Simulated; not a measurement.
# CaF2: rattled cells, part 4 of 4

Aim: for CaF2, see what random moves of the atoms cost.

DFT PBE, scalar-relativistic, plane waves, PAW. The steps go on from the part before.

## Step 16: The same system, input altered

input.yaml reads:

```yaml
crystal:
  lattice:
    - [5.3846758883, 0.1180550853, 0.0650238862]
    - [-0.1180550853, -5.5303410875, -0.0885852634]
    - [-0.0650238862, -0.0885852634, -5.1235382786]
  atoms:
    - { symbol: Ca, position: [0.0066961918, 0.4774298256, 0.4891600052] }
    - { symbol: Ca, position: [0.5489597618, 0.0915985704, 0.4672075435] }
    - { symbol: Ca, position: [0.5087720677, 0.4730365306, 0.0165717582] }
    - { symbol: Ca, position: [-0.0457732295, -0.0145682752, -0.0550512502] }
    - { symbol: F, position: [0.2882637866, 0.1921539285, 0.2448257049] }
    - { symbol: F, position: [0.6572271013, 0.6927700713, 0.2485369979] }
    - { symbol: F, position: [0.7653258565, 0.2621125631, 0.75725226] }
    - { symbol: F, position: [0.2713436959, 0.7823336835, 0.7487294937] }
    - { symbol: F, position: [0.7364348876, 0.734635589, 0.7884351688] }
    - { symbol: F, position: [0.2259683314, 0.2670547057, 0.7551019096] }
    - { symbol: F, position: [0.3039530263, 0.7709495882, 0.2659724617] }
    - { symbol: F, position: [0.7328285227, 0.2704932193, 0.2732579467] }
basis:
  ecutwfc: "800 eV"
kpoints:
  mp_grid: { grid: [4, 4, 4], shift: [0.5, 0.5, 0.5] }
hamiltonian:
  xc: pbe
scf:
  occupations: { method: gaussian, width: 0.05 }
  convergence: { dr2_threshold: 0.0001 }
output:
  forces: true
  eigenvalues: true
  stress: true
```

Command:

```console
$ dft run input.yaml --threads 2 --pin off --max-ram 5120MiB --backend cpu --events-out ev --progress --plain --runs-dir out
```

Output, shortened:

```text
Warning: scf.convergence.dr2_threshold = 1e-4 eV is looser than this run's default, which is 1e-7 eV or tighter. The error in the forces grows as the threshold's square root, so leave the key out unless less accurate forces are enough
Warning: output.stress: scf.convergence.dr2_threshold = 1e-4 eV is looser than the 1.2e-9 eV advised for a printed stress (1e-10 eV for each atom of the cell: 12). What an SCF threshold leaves in a stress goes as its square root, and in the free energy as the threshold itself, and one [...]
Warning: RAYON_NUM_THREADS=2 ignored (pool sized by the plan → 2); use --threads N
[...]
Pseudopotentials: kind: paw
[...]
Fermi energy:    8.639777 eV
[...]
--- Forces (eV/Å), atoms counted from 1 ---
  atom   1  Ca     1.81096885    -3.14921714     0.00060187
  atom   2  Ca    -6.50058855    11.00632313    -8.72929090
  atom   3  Ca    -3.49881844    -0.29767951     3.65434321
  atom   4  Ca     3.80613531     0.59555941    -2.43432858
  atom   5  F     -4.13170457    -2.55270846     1.95891267
  atom   6  F      6.19919772    -2.68869587    -3.17688693
  atom   7  F     -0.49351752    -0.97703173    -0.64398914
  atom   8  F     -1.14448097     0.30049178    -0.26708094
[...]
--- Stress (GPa, compression-positive) ---
       29.434629      -6.895982      -3.364801
       -6.895980      22.183457      -6.676200
       -3.364800      -6.676203      32.505307
  P = ⅓ Tr σ = 28.0411 GPa (280.411 kbar)
--- Band table (eV; the first three rows and the last of 32) ---
[...]
```

Run time: 40 s. Hardware: 2 threads of Intel Xeon Platinum 8259CL at 2.50GHz (Skylake/Cascade Lake), shared host; peak memory 0.92 GiB.

## Step 17: A look at that input

The program finished normally, with warnings (force scf threshold loose, stress scf threshold loose). Its log warns: «scf.convergence.dr2_threshold = 1e-4 eV is looser than this run's default, which is 1e-7 eV or tighter. The error in the forces grows as the threshold's square root ...»

The suspect setting: scf.convergence.dr2_threshold is 0.0001. The tolerance lets an unconverged density pass as converged.

To undo it: delete scf.convergence.dr2_threshold (the default then holds).

```
    run     ending  energy change  pressure (GPa)  gap (eV)  force (eV/Å)  cycles  time
step 15  converged              0            28.0      4.36         15.49       8  17 s
altered  converged  -4.1 meV/atom            28.0      4.67         15.48       6  40 s
```

Changing the cutoff, k-point mesh and convergence setting moves the energy by -4.1 meV/atom, and the gap on the mesh goes from 4.36 to 4.67 eV. More than one kind of setting changed, and this run alone doesn't tell their shares apart. A gap read on a mesh depends on which points the mesh holds, and a coarse mesh shifts the density too. Cost: 6 SCF cycles against 8, 40 s against 17 s.

## Step 18: At rms move = 0.423 Å

input.yaml reads:

```yaml
crystal:
  lattice:
    - [5.4853381855, 0.0301647108, -0.0549976793]
    - [-0.0301647108, -5.3121408906, -0.0410444536]
    - [0.0549976793, -0.0410444536, -5.5361018313]
  atoms:
    - { symbol: Ca, position: [0.0133476403, 0.5012587932, 0.5034626131] }
    - { symbol: Ca, position: [0.507360921, -0.0345156975, 0.492647277] }
    - { symbol: Ca, position: [0.4371058134, 0.5179090388, -0.0699931819] }
    - { symbol: Ca, position: [-0.041397129, -0.0264844119, 0.0164820353] }
    - { symbol: F, position: [0.3280609493, 0.2625839855, 0.2113277629] }
    - { symbol: F, position: [0.7756094588, 0.7630544456, 0.2392638736] }
    - { symbol: F, position: [0.6235818493, 0.2947068593, 0.8035145943] }
    - { symbol: F, position: [0.3287356689, 0.7547597156, 0.7386409185] }
    - { symbol: F, position: [0.8162593045, 0.7022129688, 0.7532641652] }
    - { symbol: F, position: [0.2489357039, 0.2594812751, 0.7244674019] }
    - { symbol: F, position: [0.3013838743, 0.7373693263, 0.3110928565] }
    - { symbol: F, position: [0.6610159454, 0.267663701, 0.2758296835] }
basis:
  ecutwfc: 420
kpoints:
  mp_grid: { grid: [4, 4, 4] }
hamiltonian:
  xc: pbe
scf:
  occupations: { method: gaussian, width: 0.05 }
output:
  forces: true
  stress: true
  eigenvalues: true
```

Command:

```console
$ dft run input.yaml --threads 2 --pin off --max-ram 5120MiB --backend cpu --events-out ev --progress --plain --runs-dir out
```

Output, shortened:

```text
Warning: RAYON_NUM_THREADS=2 ignored (pool sized by the plan → 2); use --threads N
[...]
[... 4 set-up lines as earlier in the session ...]
[...]
Crystal: 12 atoms, lattice volume = 161.285 Å³
[...]
  atom   5  F     -6.91184189     1.36690539    -0.02809340
  atom   6  F     -0.71505985     1.58552033    -1.81094628
  atom   7  F      8.04180753     7.29089622     3.85391096
  atom   8  F     -5.12019977    -5.30793580     2.98282988
[...]
--- Stress (GPa, compression-positive) ---
       25.670016       2.413133       0.594460
        2.413133      28.584222      -5.430504
        0.594461      -5.430503      23.407679
  P = ⅓ Tr σ = 25.8873 GPa (258.873 kbar)
--- Band table (eV; the first three rows and the last of 36) ---
[...]
```

Run time: 18 s. Hardware: 2 threads of Intel Xeon Platinum 8259CL at 2.50GHz (Skylake/Cascade Lake), shared host; peak memory 0.58 GiB.

## Step 19: Results of the scan

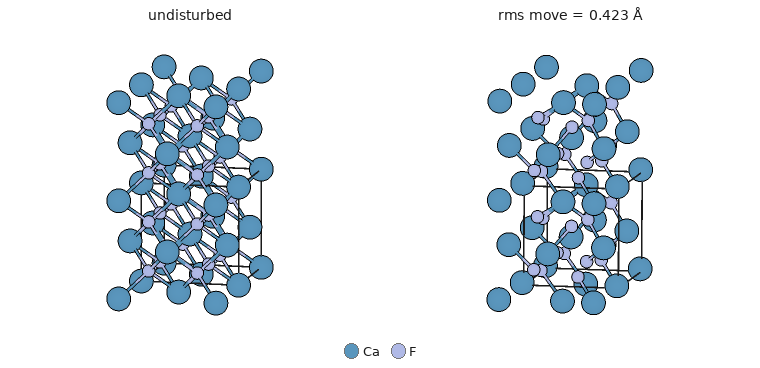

The undisturbed cell and the costliest point of the scan, at one scale, with neighbouring cells.

The scan, with free energies counted from the undisturbed cell:

```
rms move (Å)  ΔE (meV/atom)  largest force (eV/Å)  shortest distance (Å)  pressure (GPa)  gap on the mesh (eV)
       0.000            0.0                  0.00                   2.37             2.2                  7.30
       0.054          102.5                  1.34                   2.16            14.0                  7.18
       0.175          136.7                  2.91                   2.06             8.8                  6.47
       0.177           98.1                  3.08                   2.04             6.6                  6.84
       0.203          140.0                  1.77                   2.06             1.6                  6.05
       0.234          162.7                  3.00                   2.04             4.7                  5.77
       0.320          429.8                 16.11                   1.60            18.3                  6.73
       0.336          733.7                 15.49                   1.69            28.0                  4.36
       0.423          792.7                 11.52                   1.72            25.9                  3.62
```

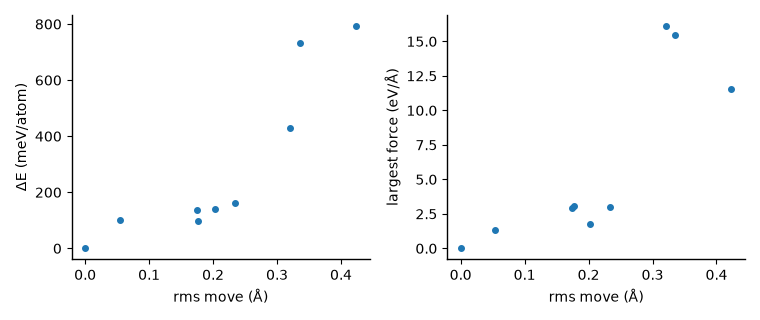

ΔE and largest force along the scan.

## Step 20: Results

What follows sums up all 4 parts.

```
                                                                                               quantity                                                   value
                                                                                         costliest cell                792.7 meV/atom at an rms move of 0.423 Å
            step 3, run with symmetry.detect false, ecutwfc 450 eV, dispersion d3bjatm (against step 2)  -150.6 meV/atom; the pressure goes from 2.2 to 0.5 GPa
           step 6, run with occupations.method tetrahedron_uncorrected, width left out (against step 5)                                            0.0 meV/atom
                                                           step 8, run with max_iter 5 (against step 7)                             not converged, 5 SCF cycles
         step 14, run with occupations.method tetrahedron_uncorrected, width left out (against step 13)                                            0.0 meV/atom
step 16, run with ecutwfc 800 eV, mp_grid.shift [0.5, 0.5, 0.5], dr2_threshold 0.0001 (against step 15)             converged, 6 SCF cycles; not a sound result
```

What this shows: The cost runs from 98.1 to 792.7 meV/atom. Energy over the square of the rms move lies between 3.0 and 35.0 eV/Å² per atom; a harmonic solid under isotropic random moves would keep it roughly constant, while strain and close contacts change it. The gap on the mesh stays between 3.62 and 7.30 eV. Where forces pass 15 eV/Å atoms stand far too close, the PAW spheres overlap strongly and those numbers are rough.
